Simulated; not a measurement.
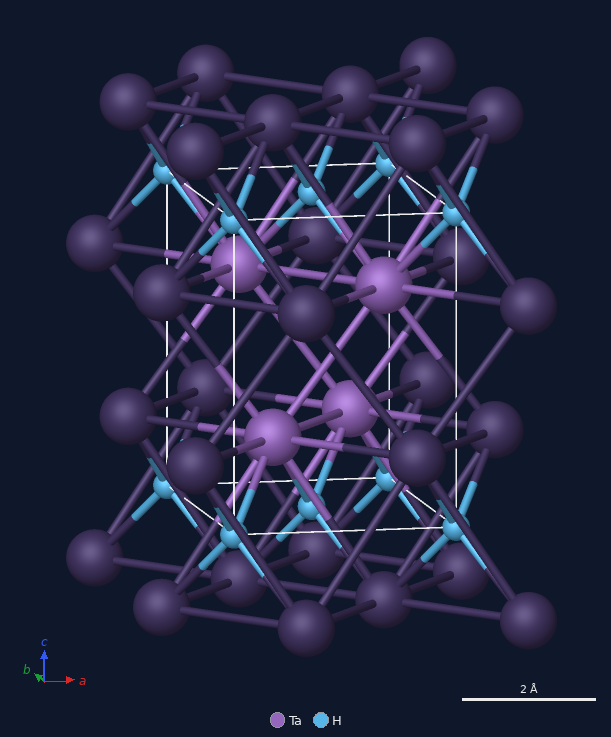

Drawn in the ball-and-stick manner and seen slightly off an axis. The parallelepiped is the conventional unit cell. Outside the box, the atoms bonded to those within are drawn, in fainter colours. Cell: a = 3.42 Å, b = 4.77 Å, c = 4.80 Å, α = 90.00°, β = 90.00°, γ = 90.00°.

The initial geometry was a structure listed in the Materials Project. Earlier steps of the study may have refined or changed the cell and positions. It was run through an electronic-structure code as a DFT input.

> Explain the picture.

Chemical formula Ta₂H. Space group C222 (No. 21), lattice base-centred orthorhombic. Content of the cell: 4 Ta, 2 H (Z = 2). Numbers of bonded neighbours, as drawn: Ta 10 and H 4. Not all metal-metal contacts are counted.

Method used: DFT PBE, scalar-relativistic, plane waves, PAW. It ran with a basis cut at 420 eV, k-points about 0.14 Å⁻¹ apart, Gaussian smearing of 0.1 eV, no spin polarisation.

> Is the electronic structure metallic or gapped?

A metal: bands cross the Fermi level.

> Predict the Bader charges.

Ta +0.34 e; H -0.69 e.

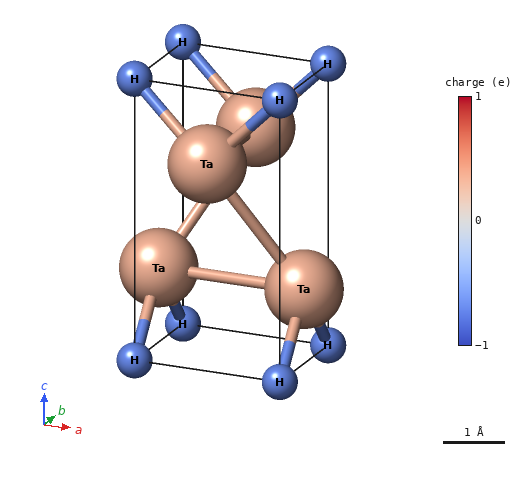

The atoms coloured by those charges. The run's cell of 3 atoms is drawn, so axes and origin can differ from the first picture.

> Does the calculation find this structure at rest?

Yes. All forces vanish to within 0.01 eV/Å. The pressure is 0.0 GPa, close to zero.

Timing: the PBE single point behind this (3 atoms in its input) took 2.5 min of wall time on one thread of Intel Xeon Platinum 8259CL (Skylake/Cascade Lake), with a peak memory of 0.72 GiB. Command: `dft run input.yaml --threads 1 --pin off --max-ram 2560MiB --backend cpu --events-out ev --progress --plain --runs-dir out`. The host was shared, and the program was a development build.
